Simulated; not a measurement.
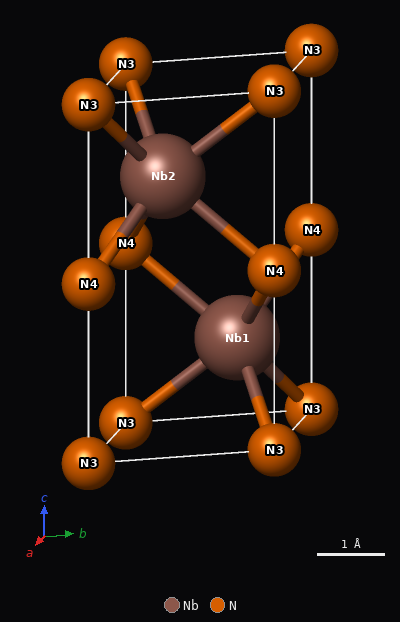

Figure 1. The input geometry (ball-and-stick view of the cell of the calculation, seen slightly off an axis; atoms are numbered from 1 in the order of the input). An atom can appear more than once, as a periodic image.

Band-structure calculation, with input and output: NbN

System: NbN (P6₃/mmc, 4 atoms in the cell).
Method: DFT, LDA, PAW with the program's default frozen-core files, scalar-relativistic, no spin polarisation.

The structure derives from an entry of the Crystallography Open Database. It belongs to a series of runs on one base structure; here: PAW files in place of LAPW. Figures and captions count atoms from 1; the log counts them from 0 in places.

**Output**
```
Nb: output.efg is read without spin–orbit coupling, which moves field gradients at and beside such atoms by some per cent and up to a factor of two; PAW files take it under magnetization.noncollinear and magnetization.spin_orbit
Engine: dft, aarch64-unknown-linux-gnu
Pseudopotentials: kind: paw
Pseudopotential: Nb, paw, valence charge 13, recommended cutoff 420 eV (normal), Nb.paw
Pseudopotential: N, paw, valence charge 5, recommended cutoff 420 eV (normal), N.paw
Functional definition: SPW92
  exchange = slater_x
  correlation = pw_c
Crystal: 4 atoms, lattice volume = 42.220 Å³
Basis set: ecut = 420 eV, 823 PW (Γ)
Bands: 22, of which v1, the nominal top of the filled ones, is band 18 counted from 1 (17 counted from 0)
Symmetry: 24 space group operations
Space group: P63/mmc (ITA 194), of the structure as read, at distance tolerance 3.5e-5 Å
k-points: 84 of 1014
Non-local potential: Nb, projectors of the file, l = 0: 3, l = 1: 2, l = 2: 2, l = 3: 1
Non-local potential: N, projectors of the file, l = 0: 2, l = 1: 2, l = 2: 1
PAW form: soft (Blöchl's): semilocal exchange-correlation on the pseudo side does not see the compensation charge
PAW frozen core: Nb, regenerated for the run's functional, and the local potential with it (the file was generated under x = pbe(κ = 0.804, μ = 0.2195149727645171), c = pbe(β = 0.06672455060314922))
PAW frozen core: N, regenerated for the run's functional, and the local potential with it (the file was generated under x = pbe(κ = 0.804, μ = 0.2195149727645171), c = pbe(β = 0.06672455060314922))
PAW one-centre angular grid: Nb, 590 points (default); XC on 64 Gauss nodes
PAW one-centre angular grid: N, 110 points (default); XC on 64 Gauss nodes
Initial density: superposition of atomic densities (neutral atoms: chi_scale 0, normalization atom), corrected by the library's trained network
Initial wavefunctions: pseudopotential atomic-orbital guess
Functional: x = slater, c = lda
SCF iter   1: F=—  HF=-9638.421268 eV  |F-HF|=—  |Δ(HF+E_count)|=         —  Δρ=1.49e-2  dr2=6.99e-2  ethr=1.77e-3  ⟨swp⟩=6.0  Hψ=8534  notcnv=0
preconditioner: auto → Kerker (q_TF=auto, 2.657 Å⁻¹)  [metal: Δε(μ)=0.050 eV  Ē_g=9.014 eV  σ=0.030 eV  W_gap=0.36  n_scr=10 (ndim 8)  ℏωp=25.6 eV  f_vac=0.000  D(μ)=0.70/eV (n_scr^D=2)]
SCF iter   2: F=—  HF=-9638.407525 eV  |F-HF|=—  |Δ(HF+E_count)|=   1.37e-2  Δρ=7.17e-3  dr2=9.27e-3  ethr=1.94e-4  ⟨swp⟩=2.0  Hψ=2839  notcnv=0
preconditioner: auto → none  [insulator: Δε(μ)=0.085 eV  Ē_g=9.075 eV  σ=0.030 eV  W_gap=0.59  n_scr=10 (ndim 8)  ℏωp=25.6 eV  f_vac=0.000  D(μ)=0.66/eV (n_scr^D=2)  ε∞_Penn≈8.9]
SCF iter   3: F=—  HF=-9638.405237 eV  |F-HF|=—  |Δ(HF+E_count)|=   2.29e-3  Δρ=2.21e-3  dr2=1.07e-3  ethr=2.57e-5  ⟨swp⟩=2.3  Hψ=2520  notcnv=0
SCF iter   4: F=—  HF=-9638.405082 eV  |F-HF|=—  |Δ(HF+E_count)|=   1.55e-4  Δρ=1.59e-4  dr2=4.02e-6  ethr=2.97e-6  ⟨swp⟩=2.1  Hψ=2517  notcnv=0
SCF iter   5: F=—  HF=-9638.405087 eV  |F-HF|=—  |Δ(HF+E_count)|=   4.74e-6  Δρ=3.27e-5  dr2=2.15e-7  ethr=1.12e-8  ⟨swp⟩=2.2  Hψ=3187  notcnv=0
SCF iter   6: F=-9638.405087 eV  HF=-9638.405087 eV  |F-HF|=7.39e-10  |Δ(HF+E_count)|=   2.29e-8  Δρ=2.58e-6  dr2=1.18e-9  ethr=2.78e-10  ⟨swp⟩=8.2  Hψ=10996  notcnv=0
SCF 1 converged in 6 iterations: F = -9638.405087 eV  dr2 = 1.18e-9
  greatest PAW one-centre occupation: 0.997 electrons in one spin orbital (limit 2), on the Nb atom at site 1 (counted from 0), in its partial waves of l = 0
NSCF: frozen V_eff on 113 k-points
SCF converged after 6 iterations
Free energy (F): -9638.405087 eV
Harris-Foulkes:  -9638.405087 eV  (|F-HF|=7.39e-10)
Internal energy: -9638.402831 eV  (E = F + TS)
E sigma→0 (E₀):  -9638.403959 eV
Entropy (-TS):   -0.002256 eV (-0.564 meV/atom)
Fermi energy:    20.011628 eV
--- Per-component energies (eV) ---
  E_band       = -26.826480
  E_kinetic    = 1056.830620
  E_local      = -1450.854414  (includes V_loc(G=0)·N_el)
  E_nonlocal   = 338.358067
  E_hartree    = 435.246063
  E_xc         = -471.081688
  E_vxc        = -581.595775  (∫ρ·V_xc dr)
  E_paw        = -6165.104010  (= ΣΔE_a)
  E_vpaw       = -260.056522  (= ΣTr[D̂ρ^β])
  E_aug_tail   = 0.000195  (compensation charges beyond the density's cutoff)
  E_ewald      = -3382.809140
  E_core_change = 1.011477  (= ΣΔE_core)
  E_smearing   = -0.002256  (= −TS)
  E_closure    = 0.000000  (closes the sum)
  Σ components = -9638.405087   (vs F -9638.405087, Δ=0.00e0)
--- Forces (eV/Å), atoms counted from 1 ---
  atom   1  Nb     0.00000000     0.00000000    -0.00000000
  atom   2  Nb    -0.00000000    -0.00000000     0.00000000
  atom   3  N      0.00000000     0.00000000     0.00000000
  atom   4  N     -0.00000000     0.00000000    -0.00000000
  max |Σ_I F_I| component: 2.78e-17 eV/Å
--- Stress (GPa, compression-positive) ---
       -9.110287       0.000000       0.000000
        0.000000      -9.110287       0.000000
        0.000000       0.000000     -10.253344
  P = ⅓ Tr σ = -9.4913 GPa (-94.913 kbar)
--- PAW observables at the nuclei: V_zz in 10²¹ V/m², potentials from the cell's mean, atoms counted from 1 ---
  atom   1  Nb V_zz =    +4.068660   η = 0.0000   by run symmetry: allowed
            electrostatic potential = -6145.882064 V   contact ρ = 538565.894419 e/Å³
  atom   2  Nb V_zz =    +4.068660   η = 0.0000   by run symmetry: allowed
            electrostatic potential = -6145.882064 V   contact ρ = 538565.894419 e/Å³
  atom   3  N  V_zz =    -0.801058   η = 0.0000   by run symmetry: allowed
            electrostatic potential = -525.960997 V   contact ρ = 1390.469706 e/Å³
  atom   4  N  V_zz =    -0.801058   η = 0.0000   by run symmetry: allowed
            electrostatic potential = -525.960997 V   contact ρ = 1390.469706 e/Å³
--- Band table (eV; the first three rows and the last of 84) ---
  k-point 0: bands = ["-35.8725", "-35.7903", "-12.6655", "-11.8253", "-11.4519", "-11.4519", "-11.4134", "-11.4134", "2.7629", "5.3588", "11.1714", "14.7872", "14.7872", "15.8915", "15.8915", "17.1018", "17.2469", "18.9291", "18.9291", "20.2864", "20.2864", "20.6616"]
  k-point 1: bands = ["-35.8671", "-35.7959", "-12.6130", "-11.8859", "-11.4493", "-11.4493", "-11.4160", "-11.4160", "2.9083", "5.1308", "11.4737", "14.8154", "14.8154", "15.7312", "15.7312", "15.9030", "18.3108", "19.2337", "19.2337", "20.4426", "20.4426", "20.6143"]
  k-point 2: bands = ["-35.8521", "-35.8110", "-12.4670", "-12.0478", "-11.4422", "-11.4422", "-11.4230", "-11.4230", "3.3168", "4.5741", "12.2655", "14.5975", "14.9146", "14.9146", "15.4068", "15.4068", "19.2528", "19.9435", "19.9435", "20.4194", "20.7657", "20.7657"]
  k-point 83: bands = ["-35.6626", "-35.6626", "-12.3412", "-12.3412", "-12.1773", "-12.1773", "-11.8444", "-11.8444", "4.6568", "4.6568", "12.0874", "12.0874", "13.8987", "13.8987", "15.0467", "15.0467", "19.2806", "19.2806", "21.8099", "21.8099", "23.4708", "23.4708"]
--- Löwdin populations: 4 sites ---
  site symbol       q [e]
     0     Nb     12.3588
     1     Nb     12.3588
     2      N      5.5706
     3      N      5.5706
  spilling = 0.003923 (of n_electrons = 36.000000)
--- Bader charges: 4 sites ---
  site symbol  charge [e]  shift [e]
     0     Nb      1.5720     0.0010
     1     Nb      1.5720     0.0010
     2      N     -1.5720     0.0010
     3      N     -1.5720     0.0010
  estimated error of the sums over rays = 6.6e-4 e
```

**File dos.tsv**
```
# E-E_F[eV]	g_bin_mean(E)[states/eV]	N(E)
# format = dft-dos/2
# fermi_ev = 20.011628
# fermi_mp_grid = 13 13 6
# fermi_mp_shift = 0 0 0
# tetrahedron_fermi_ev = 19.996570
# g_bin_mean(E): the states in a bin one row spacing wide, centred on E, divided by that spacing. States that the method places at a single energy (under output.dos.method: tetrahedron, those of a tetrahedron whose four corners have one energy) are counted whole in the row whose bin holds that energy (on the edge of two bins, in the lower row). The sum of g_bin_mean over a run of rows, times the row spacing, is the number of states from half a spacing under the first of them to half a spacing over the last (a plain sum, not the trapezoid rule).
-14.000000	0.000000e0	2.000000e1
-13.800000	0.000000e0	2.000000e1
-13.600000	0.000000e0	2.000000e1
-13.400000	0.000000e0	2.000000e1
-13.200000	0.000000e0	2.000000e1
-13.000000	0.000000e0	2.000000e1
-12.800000	0.000000e0	2.000000e1
-12.600000	0.000000e0	2.000000e1
-12.400000	0.000000e0	2.000000e1
-12.200000	0.000000e0	2.000000e1
-12.000000	0.000000e0	2.000000e1
-11.800000	0.000000e0	2.000000e1
-11.600000	0.000000e0	2.000000e1
-11.400000	0.000000e0	2.000000e1
-11.200000	0.000000e0	2.000000e1
-11.000000	0.000000e0	2.000000e1
-10.800000	0.000000e0	2.000000e1
-10.600000	0.000000e0	2.000000e1
-10.400000	0.000000e0	2.000000e1
-10.200000	0.000000e0	2.000000e1
-10.000000	0.000000e0	2.000000e1
-9.800000	0.000000e0	2.000000e1
-9.600000	0.000000e0	2.000000e1
-9.400000	0.000000e0	2.000000e1
-9.200000	0.000000e0	2.000000e1
-9.000000	0.000000e0	2.000000e1
-8.800000	7.841716e-3	2.000004e1
-8.600000	9.081244e-2	2.000678e1
-8.400000	3.867532e-1	2.004955e1
-8.200000	6.354067e-1	2.015481e1
-8.000000	9.876809e-1	2.031013e1
-7.800000	2.238435e0	2.061057e1
-7.600000	2.597541e0	2.113045e1
-7.400000	1.934183e0	2.159492e1
-7.200000	2.682649e0	2.198018e1
-7.000000	3.222271e0	2.263157e1
-6.800000	3.732847e0	2.318950e1
-6.600000	4.888354e0	2.425116e1
-6.400000	2.999790e0	2.499337e1
-6.200000	3.021258e0	2.557328e1
-6.000000	3.121992e0	2.619722e1
-5.800000	2.637287e0	2.679200e1
-5.600000	1.680609e0	2.720789e1
-5.400000	2.191541e0	2.757843e1
-5.200000	2.771564e0	2.806257e1
-5.000000	4.012872e0	2.875842e1
-4.800000	4.694133e0	2.968774e1
-4.600000	3.422591e0	3.048215e1
-4.400000	2.666711e0	3.109283e1
-4.200000	1.417192e0	3.148811e1
-4.000000	9.074138e-1	3.170569e1
-3.800000	6.618430e-1	3.186510e1
-3.600000	2.641646e-1	3.195379e1
-3.400000	2.533970e-1	3.199774e1
-3.200000	4.186837e-1	3.206182e1
-3.000000	7.537877e-1	3.217648e1
-2.800000	9.454624e-1	3.235331e1
-2.600000	1.046638e0	3.255189e1
-2.400000	1.106769e0	3.276896e1
-2.200000	1.119716e0	3.299168e1
-2.000000	1.180730e0	3.321928e1
-1.800000	1.305526e0	3.346732e1
-1.600000	1.452306e0	3.374296e1
-1.400000	1.642342e0	3.404867e1
-1.200000	1.977615e0	3.441527e1
-1.000000	1.518981e0	3.477805e1
-0.800000	1.306245e0	3.505299e1
-0.600000	1.280930e0	3.530654e1
-0.400000	1.315763e0	3.557158e1
-0.200000	1.145707e0	3.582510e1
0.000000	7.708532e-1	3.601167e1
0.200000	5.994322e-1	3.614721e1
0.400000	5.124905e-1	3.625404e1
0.600000	6.571287e-1	3.636416e1
0.800000	9.945129e-1	3.652617e1
1.000000	1.297301e0	3.675485e1
1.200000	2.080190e0	3.709580e1
1.400000	2.801005e0	3.757232e1
1.600000	3.088209e0	3.817443e1
1.800000	3.770751e0	3.885181e1
2.000000	3.917518e0	3.963109e1
2.200000	3.788782e0	4.041805e1
2.400000	3.576052e0	4.114043e1
2.600000	3.092910e0	4.182253e1
2.800000	2.423916e0	4.237302e1
3.000000	2.990870e0	4.290025e1
3.200000	2.157833e0	4.342025e1
3.400000	1.798127e0	4.382230e1
3.600000	3.578427e-2	4.400000e1
3.800000	0.000000e0	4.400000e1
4.000000	0.000000e0	4.400000e1
4.200000	0.000000e0	4.400000e1
4.400000	0.000000e0	4.400000e1
4.600000	0.000000e0	4.400000e1
4.800000	0.000000e0	4.400000e1
5.000000	0.000000e0	4.400000e1
5.200000	0.000000e0	4.400000e1
5.400000	0.000000e0	4.400000e1
5.600000	0.000000e0	4.400000e1
5.800000	0.000000e0	4.400000e1
6.000000	0.000000e0	4.400000e1
6.200000	0.000000e0	4.400000e1
6.400000	0.000000e0	4.400000e1
6.600000	0.000000e0	4.400000e1
6.800000	0.000000e0	4.400000e1
7.000000	0.000000e0	4.400000e1
7.200000	0.000000e0	4.400000e1
7.400000	0.000000e0	4.400000e1
7.600000	0.000000e0	4.400000e1
7.800000	0.000000e0	4.400000e1
8.000000	0.000000e0	4.400000e1
```

**File populations.tsv**
```
# site	symbol	l	j	q
# orbitals = lowdin
# n_electrons = 36.000000
# spilling = 0.003923
0	Nb	0_4S	-	1.903905
0	Nb	0_5S	-	0.476061
0	Nb	1_4P	-	5.979825
0	Nb	2_4D	-	3.998995
1	Nb	0_4S	-	1.903905
1	Nb	0_5S	-	0.476061
1	Nb	1_4P	-	5.979825
1	Nb	2_4D	-	3.998995
2	N	0_2S	-	1.435906
2	N	1_2P	-	4.134691
3	N	0_2S	-	1.435906
3	N	1_2P	-	4.134691
```

**File v_z.tsv**
```
# z_ang	v_es[eV]	v_tot[eV]
# format = dft-planar-average/11
# xc	lda
# density_cutoff_ev	1680
# datasets	Nb=:simpson_from_first_knot:soft:shift=-1634310	N=:simpson_from_first_knot:soft:shift=-528844
# lattice	2.967001137	0.000000000	0.000000000
# lattice	-1.483500569	2.569498358	0.000000000
# lattice	0.000000000	0.000000000	5.538000000
# sites	4
# site	41	-0.000000000	1.712998905	1.384500000
# site	41	1.483500569	0.856499453	4.153500000
# site	7	0.000000000	0.000000000	0.000000000
# site	7	0.000000000	0.000000000	2.769000000
0.000000	9.992430e0	-2.919992e0
0.138450	1.036705e1	-2.513711e0
0.276900	1.128106e1	-1.522266e0
0.415350	1.204989e1	-6.912358e-1
0.553800	1.177782e1	-1.014484e0
0.692250	9.896845e0	-3.147972e0
0.830700	6.560897e0	-6.950595e0
0.969150	2.826876e0	-1.126981e1
1.107600	-3.747150e-1	-1.501342e1
1.246050	-2.534512e0	-1.753448e1
1.384500	-3.289576e0	-1.841220e1
1.522950	-2.534512e0	-1.753448e1
1.661400	-3.747150e-1	-1.501342e1
1.799850	2.826876e0	-1.126981e1
1.938300	6.560897e0	-6.950595e0
2.076750	9.896845e0	-3.147972e0
2.215200	1.177782e1	-1.014484e0
2.353650	1.204989e1	-6.912358e-1
2.492100	1.128106e1	-1.522266e0
2.630550	1.036705e1	-2.513711e0
2.769000	9.992430e0	-2.919992e0
2.907450	1.036705e1	-2.513711e0
3.045900	1.128106e1	-1.522266e0
3.184350	1.204989e1	-6.912358e-1
3.322800	1.177782e1	-1.014484e0
3.461250	9.896845e0	-3.147972e0
3.599700	6.560897e0	-6.950595e0
3.738150	2.826876e0	-1.126981e1
3.876600	-3.747150e-1	-1.501342e1
4.015050	-2.534512e0	-1.753448e1
4.153500	-3.289576e0	-1.841220e1
4.291950	-2.534512e0	-1.753448e1
4.430400	-3.747150e-1	-1.501342e1
4.568850	2.826876e0	-1.126981e1
4.707300	6.560897e0	-6.950595e0
4.845750	9.896845e0	-3.147972e0
4.984200	1.177782e1	-1.014484e0
5.122650	1.204989e1	-6.912358e-1
5.261100	1.128106e1	-1.522266e0
5.399550	1.036705e1	-2.513711e0
```

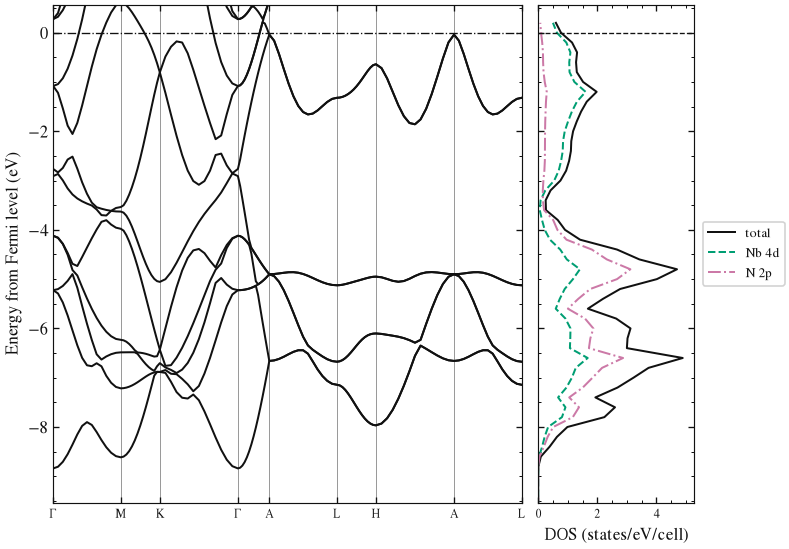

Figure 2. Band structure along Γ–M–K–Γ–A–L–H–A–L and density of states (projected on Löwdin-orthogonalised atomic shells), with energies from the Fermi level. Bands cross the Fermi level: a metal at this level of theory.

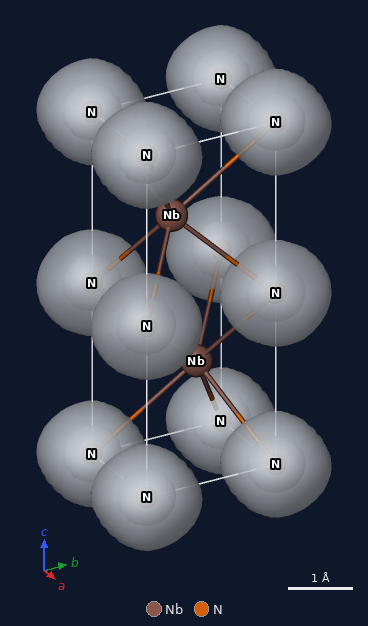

Figure 3. Isosurface of the ELF at 0.7 (grey), seen slightly off an axis. Only the valence region is drawn (cores and ρ < 0.01 e/Å³ removed). Sticks mark near contacts. The outline is the cell set on symmetry axes. Along the contacts the grid gives the following. Nb–N (2.20 Å): the ELF peaks at about 0.80 in the valence shell of N, 0.7 Å from its nucleus, and drops to about 0.20 between the two atoms (a polar contact without a shared pair, in a metal). Nb–Nb (2.97 Å): the ELF is about 0.25 at the midpoint; no localised pair between them. In a PAW calculation such maps are meaningful between the atoms, not at the nuclei.

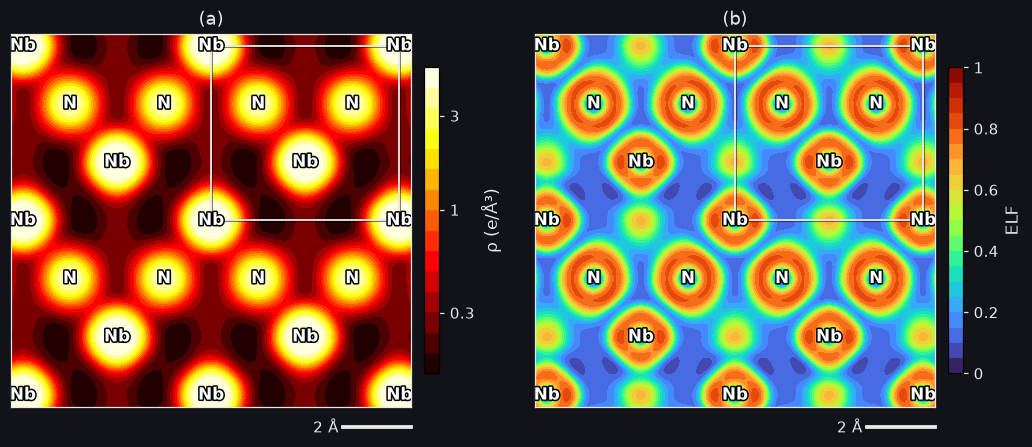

Figure 4. (a) valence charge density (pseudo); (b) ELF on the (110) plane of the conventional cell. The section cuts through Nb and N sites. Nb–N (2.20 Å): the density is about 0.57 e/Å³ at the midpoint; the ELF peaks at about 0.80 in the valence shell of N, 0.7 Å from its nucleus, and drops to about 0.20 between the two atoms (a polar contact without a shared pair, in a metal). Away from the nuclei the density in this plane falls to 0.15 e/Å³ at its lowest. The strong features right at Nb lie inside the PAW spheres (semicore, d or f shells) and say nothing about bonding.

This output came from the following input.

**The input**
```yaml
crystal:
  lattice:
    - [2.9670011375, 0.0, 0.0]
    - [-1.4835005688, 2.5694983581, 0.0]
    - [0.0, 0.0, 5.538]
  atoms:
    - { symbol: Nb, position: [0.3333333333, 0.6666666667, 0.25] }
    - { symbol: Nb, position: [0.6666666667, 0.3333333333, 0.75] }
    - { symbol: "N", position: [0.0, 0.0, 0.0] }
    - { symbol: "N", position: [0.0, 0.0, 0.5] }
kpoints:
  mp_grid: { grid: [13, 13, 6] }
  band_path:
    path:
      - [0.0, 0.0, 0.0]
      - [0.5, 0.0, 0.0]
      - [0.3333333333, 0.3333333333, 0.0]
      - [0.0, 0.0, 0.0]
      - [0.0, 0.0, 0.5]
      - [0.5, 0.0, 0.5]
      - [0.3333333333, 0.3333333333, 0.5]
      - [0.0, 0.0, 0.5]
      - [0.5, 0.0, 0.5]
    npoints: 14
scf:
  occupations: { method: fermi_dirac, width: 0.03 }
hamiltonian:
  xc: lda
  pseudopotentials: { kind: paw }
output:
  forces: true
  stress: true
  eigenvalues: true
  efg: { contact_densities: true }
  populations: true
  bader: true
  dos: { projected: true, de: 0.2, e_range: [-14, 8] }
  write_density: true
  write_potential: true
  elf: true
  volumetric_format: npy
```

Launched with:
```bash
dft run input.yaml --threads 1 --pin off --max-ram 4096MiB --backend cpu --events-out ev --progress --plain --runs-dir out
```

**Key numbers**

| quantity | value |
| --- | --- |
| outcome | converged |
| space group (tolerance 0.01 Å) | P6₃/mmc (194) |
| electrons treated | 36 |
| free energy | −9638.4051 eV |
| Fermi energy | 20.012 eV |
| pressure | −9.49 GPa |
| field gradient V_zz (10²¹ V/m²) | Nb 4.07, Nb 4.07, N −0.80, N −0.80 |
| electronic character | metal |
| largest force (length of the vector) | under 0.001 eV/Å |
| hardware | 1 thread of Arm Neoverse V1, 112 GiB of memory available, shared host |
| wall time | 28 s |
| peak memory | 0.38 GiB |

Warnings of the run: the field gradients leave out spin–orbit coupling. The cell is under a tension of 9.5 GPa at this level, so it is not at its volume of zero pressure.
